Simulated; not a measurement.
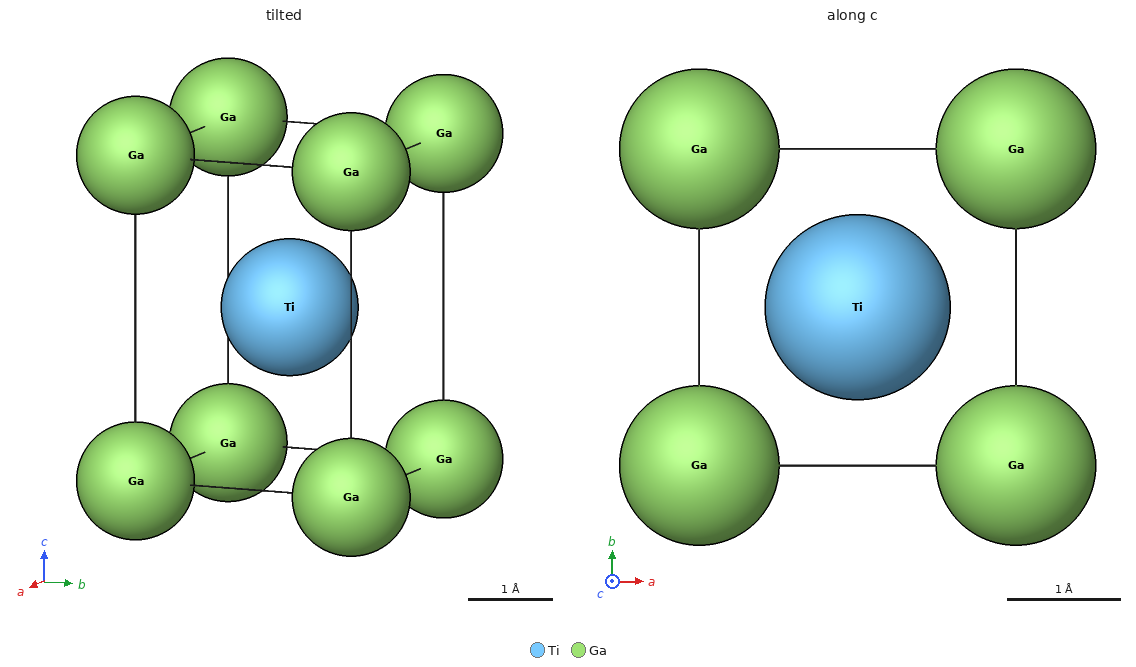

We look at a spheres-only model of the crystal slightly off an axis and along the c axis. The frame is the conventional unit cell; atoms at its boundary are shown with their periodic copies.

TiGa, CuAu (L1₀) type, space group P4/mmm (No. 123), a = 2.817 Å, b = 2.817 Å, c = 3.971 Å, α = 90.00°, β = 90.00°, γ = 90.00°. The structure was taken from a structure listed in the Materials Project. Earlier steps of the study may have refined or changed the cell and positions. The program was used for an electronic-structure calculation on it.

This one geometry was computed with an electronic-structure code (DFT, plane waves, PAW) at three levels of theory: LDA, PBE and r2SCAN.

### Which level gives the highest pressure at this volume, and what does that say about its equilibrium volume?

Highest: PBE (0.0 GPa), which points to the largest equilibrium volume. Lowest, with the smallest volume: LDA (-9.0 GPa). Levels within 0.5 GPa of each other can't be told apart.

### How does the band gap change with the level of theory?

All levels give a metal.

### Collect the results in a table.

| level | cutoff (eV) | k-mesh of the run's cell | gap (eV) | pressure (GPa) |
| --- | --- | --- | --- | --- |
| LDA | 420 | 20×20×14 | metal | -9.0 |
| PBE | 420 | 20×20×14 | metal | 0.0 |
| r2SCAN | 500 | 20×20×14 | metal | -2.5 |

Gaps are taken on the k-mesh, the band path or extra points of each run.

Wall times with 2 atoms in the input: PBE single point, 60 s; LDA single point, 62 s; r2SCAN single point, 2.1 min. They ran on one thread of AMD EPYC (Zen 3). Launch command: `dft run input.yaml --threads 1 --pin off --max-ram 2560MiB --backend cpu --events-out ev --progress --plain --runs-dir out`. This isn't a like-for-like benchmark. The hosts were shared, and the program was a development build.
